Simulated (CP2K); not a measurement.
# A series of single points on In

System: In (1 atom in the cell).
Method: Kohn-Sham DFT of a periodic cell, PBEsol, GTH-PBE with UZH-TZVP basis, no spin polarisation (CP2K 2026.2).

The 6 runs differ only in the geometry, by an even scaling of the cell at fixed fractional positions. The structure derives from a Materials Project entry.

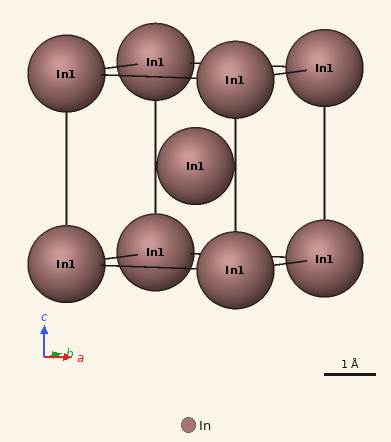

Figure 1. The structure of run 4 (spheres-only view of the cell 2 times as large as that of the calculation, set on its symmetry axes, seen at an oblique angle; atoms are numbered from 1 in the order of the input). An atom can appear more than once, as a periodic image.

## Input of run 4
```
&GLOBAL
  PROJECT in_eos
  RUN_TYPE ENERGY_FORCE
  PRINT_LEVEL LOW
&END GLOBAL
&FORCE_EVAL
  METHOD QS
  STRESS_TENSOR ANALYTICAL
  &DFT
    BASIS_SET_FILE_NAME BASIS_MOLOPT_UZH
    POTENTIAL_FILE_NAME POTENTIAL_UZH
    WFN_RESTART_FILE_NAME previous-RESTART.kp
    &MGRID
      CUTOFF 450
      REL_CUTOFF 60
      NGRIDS 4
    &END MGRID
    &QS
      METHOD GPW
      EPS_DEFAULT 1.0E-9
    &END QS
    &KPOINTS
      SCHEME MONKHORST-PACK 10 10 10
      GAMMA_CENTERED T
      SYMMETRY T
      SYMMETRY_BACKEND SPGLIB
    &END KPOINTS
    &SCF
      SCF_GUESS RESTART
      EPS_SCF 1.0E-6
      MAX_SCF 100
      ADDED_MOS 8
      CHOLESKY OFF
      EPS_EIGVAL 1.0E-7
      &DIAGONALIZATION ON
        ALGORITHM STANDARD
      &END DIAGONALIZATION
      &MIXING ON
        METHOD BROYDEN_MIXING
        ALPHA 0.4
        BETA 1.5
        NBUFFER 8
      &END MIXING
      &SMEAR ON
        METHOD FERMI_DIRAC
        ELECTRONIC_TEMPERATURE [K] 1160.452
      &END SMEAR
    &END SCF
    &XC
      &XC_FUNCTIONAL
        &GGA_X_PBE_SOL
        &END GGA_X_PBE_SOL
        &GGA_C_PBE_SOL
        &END GGA_C_PBE_SOL
      &END XC_FUNCTIONAL
    &END XC
    &PRINT
      &KPOINTS ON
      &END KPOINTS
      &MULLIKEN ON
      &END MULLIKEN
      &MO ON
        ENERGIES T
        OCCUPATION_NUMBERS T
        &EACH
          QS_SCF 0
        &END EACH
        ADD_LAST NUMERIC
      &END MO
    &END PRINT
  &END DFT
  &SUBSYS
    &CELL
      A 3.2822235634 0.0000000000 0.0000000000
      B -1.0940745212 3.0945100521 0.0000000000
      C -1.0940745212 -1.5472550261 2.6799243174
      PERIODIC XYZ
    &END CELL
    &COORD
      SCALED
      In  0.0000000000 0.0000000000 0.0000000000
    &END COORD
    &KIND In
      BASIS_SET TZVP-MOLOPT-PBE-GTH-q13
      POTENTIAL GTH-PBE-q13
    &END KIND
    &PRINT
      &ATOMIC_COORDINATES ON
      &END ATOMIC_COORDINATES
      &CELL ON
      &END CELL
    &END PRINT
  &END SUBSYS
  &PRINT
    &FORCES ON
    &END FORCES
    &STRESS_TENSOR ON
    &END STRESS_TENSOR
  &END PRINT
&END FORCE_EVAL
```

Command:
```bash
OMP_NUM_THREADS=1 cp2k.psmp -i in_eos.inp -o in_eos.out
```

Run 5 differs from it as follows:
```diff
-      A 3.2822235634 0.0000000000 0.0000000000
-      B -1.0940745212 3.0945100521 0.0000000000
-      C -1.0940745212 -1.5472550261 2.6799243174
+      A 3.3035373007 0.0000000000 0.0000000000
+      B -1.1011791003 3.1146048363 0.0000000000
+      C -1.1011791003 -1.5573024182 2.6973269110
```

## Results, with one run withheld

| run | volume per atom (Å³) | free energy per atom, from the lowest run given (meV) | pressure (GPa) |
| --- | --- | --- | --- |
| 1 | 25.085 | 5.14 | 1.79 |
| 2 | 25.618 | 0.94 | 0.75 |
| 3 | 26.152 | 0.00 | −0.17 |
| 4 | 27.220 | 6.42 | −1.70 |
| 5 | 27.753 | ? | ? |
| 6 | 28.287 | 21.84 | −2.89 |

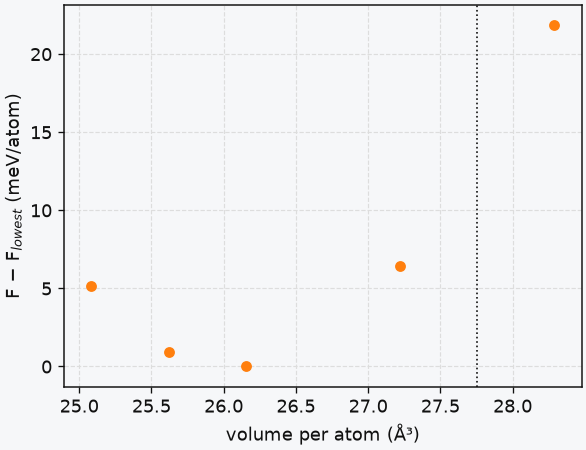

Figure 2. Free energy per atom of the runs given; the dotted line marks run 5.

Fit the runs given and predict run 5.

A cubic polynomial in V^(−2/3) (the Birch–Murnaghan form), fitted to the 5 runs given, misses them by under 0.01 meV per atom. With x = V^(−2/3) − 0.11270 Å⁻², it reads F = 0.67427 − 1326.7 x + 5.9998e+05 x² + 2.9006e+06 x³ (meV per atom). At run 5 it gives 13.13 meV per atom, and the run itself gives 13.14. The slope of the fit gives a pressure −dF/dV of −2.33 GPa there, and the run prints −2.33 GPa. The fit has its minimum at 26.050 Å³ per atom, where V d²F/dV² gives 43.2 GPa: the bulk modulus at this level, since symmetry fixes the shape and the positions.

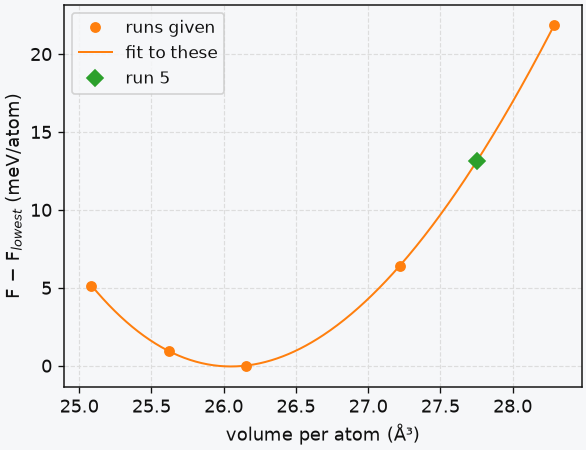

Figure 3. The fit and the withheld run.

## Some lines of the output (run 5)
```
[...]
 CELL| Volume [angstrom^3]:                                            27.753372
 CELL_REF| Volume [angstrom^3]:                                        27.753372
                        Smear method:                                FERMI_DIRAC
  Step     Update method      Time    Convergence         Total energy    Change
  Fermi energy:                                                 0.22345085220362
  Total energy:                                               -56.22680730256586
  Total energy (extrapolated to T->0):                        -56.22652631960712
 MO| E(Fermi):            0.223451 a.u.          6.080407 eV
```

Run times: 6 timed runs behind this (PBEsol single point) took 69 to 81 s of wall time each (median 72 s), on one thread of AMD EPYC 7R32 (Zen 2). The hosts were shared with other jobs.
